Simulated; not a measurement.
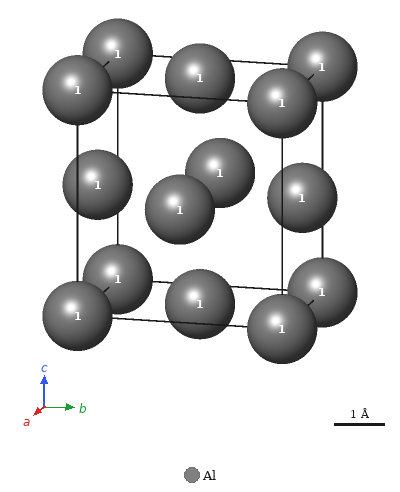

**Figure 1.** The input geometry (spheres-only view of the cell 4 times as large as that of the calculation, set on its symmetry axes, seen slightly off an axis; atoms are numbered from 1 in the order of the input). An atom can appear more than once, as a periodic image.

## Single-point calculation, with input and output: Al

- system: Al (1 atom in the cell)
- method: DFT r2SCAN, scalar-relativistic, plane waves, PAW, no spin polarisation

The structure derives from a Materials Project entry. It belongs to a series of runs on one base structure; here: strain +0.0937 x Voigt [0, 0, 0, 0, 0, 1], atoms carried along. Figures and captions count atoms from 1; the log counts them from 0 in places.

**Input file**
```yaml
crystal:
  lattice:
    - [-1.5196724078, 1.5196724078, 1.5943685756]
    - [1.5196724078, -1.5196724078, 1.5943685756]
    - [1.6690647434, 1.6690647434, -1.5943685756]
  atoms:
    - { symbol: Al, position: [0.0, 0.0, 0.0] }
basis:
  ecutwfc: 500
kpoints:
  mp_grid: { grid: [26, 26, 26] }
hamiltonian:
  xc: r2scan
scf:
  occupations: { method: gaussian, width: 0.15 }
output:
  forces: true
  stress: true
  eigenvalues: true
  write_density: true
  write_potential: true
  elf: true
  volumetric_format: npy
```

Hardware: 1 thread of Arm Neoverse V1, 24 GiB of memory available, shared host.

Run as:
```bash
dft run input.yaml --threads 1 --pin off --max-ram 2560MiB --backend cpu --events-out ev --progress --plain --runs-dir out
```

**What the program printed**
```
Engine: dft, aarch64-unknown-linux-gnu
Pseudopotentials: kind: paw
Pseudopotential: Al, paw, valence charge 3, recommended cutoff 500 eV (meta_gga), Al.paw
Functional definition: r2SCAN
  parameter k0 = 0.174
  parameter k1 = 0.065
  parameter a1 = 4.9479
  exchange = r2scan_x(k0 = k0, k1 = k1, a1 = a1)
  correlation = r2scan_c
Crystal: 1 atoms, lattice volume = 16.176 Å³
Basis set: ecut = 500 eV, 399 PW (Γ), exchange–correlation on 80×80×96 points (64 copies of the dense FFT grid, shifted against one another)
Bands: 6, of which v1, the nominal top of the filled ones, is band 2 counted from 1 (1 counted from 0)
Symmetry: 8 space group operations
Space group: Fmmm (ITA 69), of the structure as read, at distance tolerance 2.5e-5 Å
k-points: 2471 of 17576
Non-local potential: Al, projectors of the file, l = 0: 2, l = 1: 2, l = 2: 1
PAW form: soft (Blöchl's): semilocal exchange-correlation on the pseudo side does not see the compensation charge
PAW frozen core: Al, regenerated for the run's functional (the file was generated under x = pbe(κ = 0.804, μ = 0.2195149727645171), c = pbe(β = 0.06672455060314922))
PAW one-centre angular grid: Al, 302 points (default); XC on 160 Gauss nodes
Initial density: superposition of atomic densities (neutral atoms: chi_scale 0, normalization atom), corrected by the library's trained network
Initial wavefunctions: pseudopotential atomic-orbital guess
Functional: x = r2scan, c = r2scan; τ floored in thin density (d = 2e-4 eV/Å³)
SCF iter   1: F=—  HF=-540.268592 eV  |F-HF|=—  |Δ(HF+E_count)|=         —  Δρ=4.01e-3  dr2=2.92e-3  dr2_τ=4.38e-3  ethr=1.77e-3  ⟨swp⟩=4.5  Hψ=129850  notcnv=0
preconditioner: auto → none  [metal: Δε(μ)=0.005 eV  Ē_g=14.334 eV  σ=0.150 eV  W_gap=0.02  n_scr=0 (ndim 8)  ℏωp=16.0 eV  f_vac=0.000  D(μ)=0.38/eV (n_scr^D=0)]
SCF iter   2: F=—  HF=-540.275272 eV  |F-HF|=—  |Δ(HF+E_count)|=   6.68e-3  Δρ=2.75e-3  dr2=1.35e-3  dr2_τ=2.83e-6  ethr=9.73e-5  ⟨swp⟩=2.1  Hψ=38513  notcnv=0  defer=46
SCF iter   3: F=—  HF=-540.275058 eV  |F-HF|=—  |Δ(HF+E_count)|=   2.14e-4  Δρ=1.48e-3  dr2=3.77e-4  dr2_τ=4.87e-7  ethr=4.51e-5  ⟨swp⟩=1.0  Hψ=13859  notcnv=0  defer=46
SCF iter   4: F=—  HF=-540.275006 eV  |F-HF|=—  |Δ(HF+E_count)|=   5.23e-5  Δρ=5.54e-4  dr2=5.22e-5  dr2_τ=4.18e-8  ethr=1.26e-5  ⟨swp⟩=1.0  Hψ=13859  notcnv=0  defer=46
SCF iter   5: F=—  HF=-540.274999 eV  |F-HF|=—  |Δ(HF+E_count)|=   6.24e-6  Δρ=1.14e-4  dr2=2.16e-6  dr2_τ=1.51e-9  ethr=1.74e-6  ⟨swp⟩=1.0  Hψ=13859  notcnv=0  defer=46
SCF iter   6: F=-540.274999 eV  HF=-540.274999 eV  |F-HF|=2.24e-9  |Δ(HF+E_count)|=   1.89e-7  Δρ=1.44e-5  dr2=3.37e-8  dr2_τ=2.91e-11  ethr=3.33e-9  ⟨swp⟩=6.5  Hψ=65698  notcnv=0
SCF 1 converged in 6 iterations: F = -540.274999 eV  dr2 = 3.37e-8
  greatest PAW one-centre occupation: 0.451 electrons in one spin orbital (limit 2), on the Al atom at site 0 (counted from 0), in its partial waves of l = 0
```

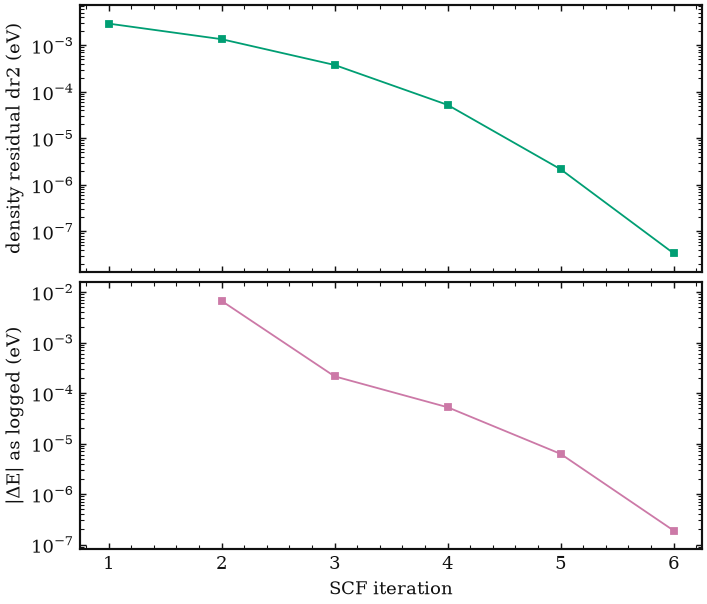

**Figure 2.** Convergence of the self-consistent field: density residual dr2 and size of the energy change against the SCF iteration. The residual falls at every step.

```
SCF converged after 6 iterations
Free energy (F): -540.274999 eV
Harris-Foulkes:  -540.274999 eV  (|F-HF|=2.24e-9)
Internal energy: -540.270782 eV  (E = F + TS)
E sigma→0 (E₀):  -540.272891 eV
Entropy (-TS):   -0.004217 eV (-4.217 meV/atom)
Fermi energy:    8.191964 eV
--- Per-component energies (eV) ---
  E_band       = 10.279333
  E_kinetic    = 23.248917
  E_local      = 10.510555  (includes V_loc(G=0)·N_el)
  E_nonlocal   = 9.781085
  E_hartree    = 0.099244
  E_xc         = -36.799777
  E_vxc        = -31.290934  (∫ρ·V_xc dr)
  E_paw        = -473.110010  (= ΣΔE_a)
  E_vpaw       = -3.415649  (= ΣTr[D̂ρ^β])
  E_aug_tail   = -0.000001  (compensation charges beyond the density's cutoff)
  E_vtau       = 1.246863  (kinetic-family band-sum trace: ∫τ·v_τ [+ j·A + Jᵃ·Aᵃ] dr)
  E_ewald      = -73.940688
  E_core_change = -0.060108  (= ΣΔE_core)
  E_smearing   = -0.004217  (= −TS)
  E_closure    = 0.000000  (closes the sum)
  Σ components = -540.274999   (vs F -540.274999, Δ=0.00e0)
--- Forces (eV/Å), atoms counted from 1 ---
  atom   1  Al     0.00000000    -0.00000000     0.00000000
  max |Σ_I F_I| component: 6.74e-34 eV/Å
--- Stress (GPa, compression-positive) ---
        1.032197      -5.308515      -0.000000
       -5.308515       1.032197       0.000000
       -0.000000       0.000000       0.963647
  P = ⅓ Tr σ = 1.0093 GPa (10.093 kbar)
--- Band table (eV; the first three rows and the last of 2471) ---
  k-point 0: bands = ["-3.8097", "21.3385", "21.6309", "22.6004", "23.0578", "24.4867"]
  k-point 1: bands = ["-3.7679", "20.2388", "21.4870", "22.6866", "23.4909", "24.5235"]
  k-point 2: bands = ["-3.6426", "18.6216", "21.1083", "22.0410", "23.7710", "24.3295"]
  k-point 2470: bands = ["9.8429", "10.2001", "10.7869", "11.1110", "11.2249", "14.9657"]
```

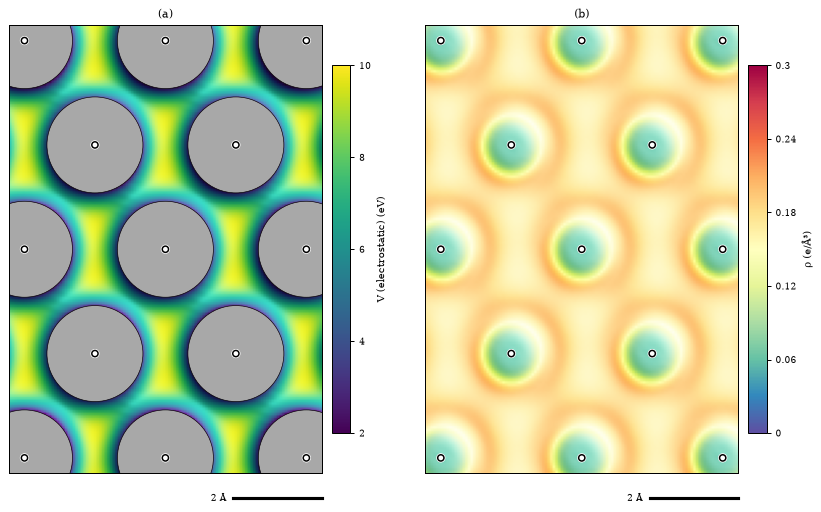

**Figure 3.** (a) electrostatic potential energy of an electron; (b) valence charge density (pseudo) on the (010) plane of the conventional cell. Circles mark the nuclei in the plane (Al). Grey discs, where drawn, cover atomic cores. The section cuts through Al sites. Al–Al (2.85 Å): the density is about 0.19 e/Å³ at the midpoint. Away from the nuclei the density in this plane falls to 0.16 e/Å³ at its lowest. Outside the cores the potential energy rises away from the atoms and is highest about 1.7 Å from the nearest atoms; outside the discs it spans about 7 eV, and its zero is arbitrary. The plotted fields are those of the smooth pseudo-waves, so they aren't physical inside the PAW spheres.

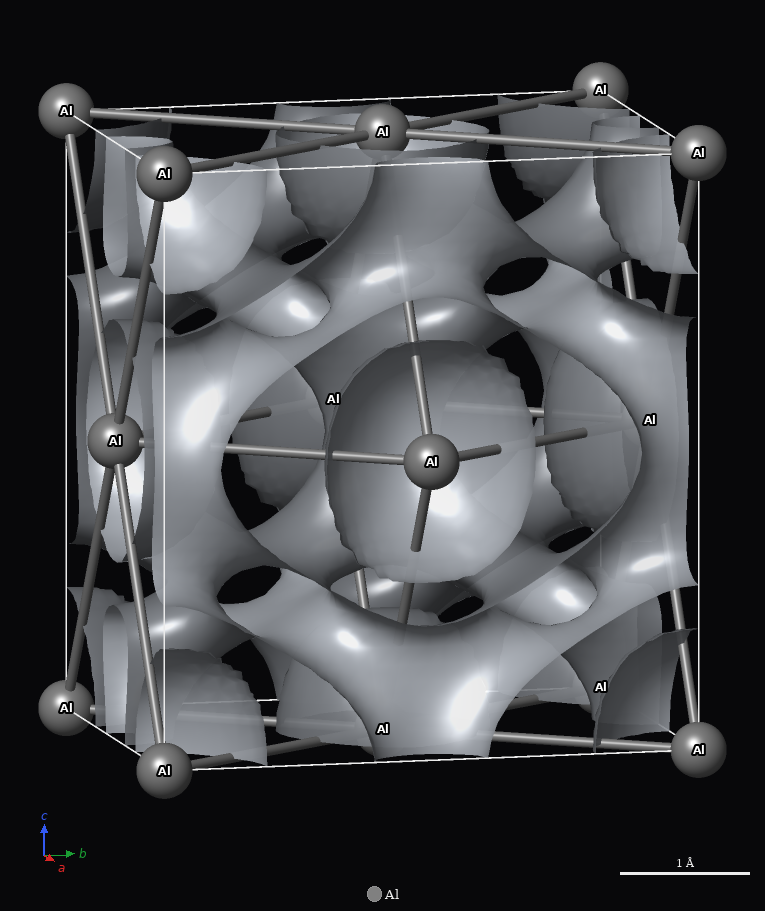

**Figure 4.** Isosurface of the ELF at 0.5 (grey), seen slightly off an axis. Only the valence region is drawn (cores and ρ < 0.01 e/Å³ removed). Sticks mark near contacts. The outline is the cell set on symmetry axes. The ELF exceeds this value in one network that runs through the whole crystal, counted in one cell of 4 atoms. Along the contacts the grid gives the following. Al–Al (2.68 Å): the ELF peaks at about 0.70 between the atoms.

**Summary**

- outcome: converged
- space group (tolerance 0.01 Å): Fmmm (69)
- electrons treated: 3
- free energy: −540.2750 eV
- Fermi energy: 8.192 eV
- gap on the k-point mesh: none (metallic)
- pressure: 1.01 GPa
- largest force (length of the vector): under 0.001 eV/Å
- wall time: 46 s
- peak memory: 0.68 GiB
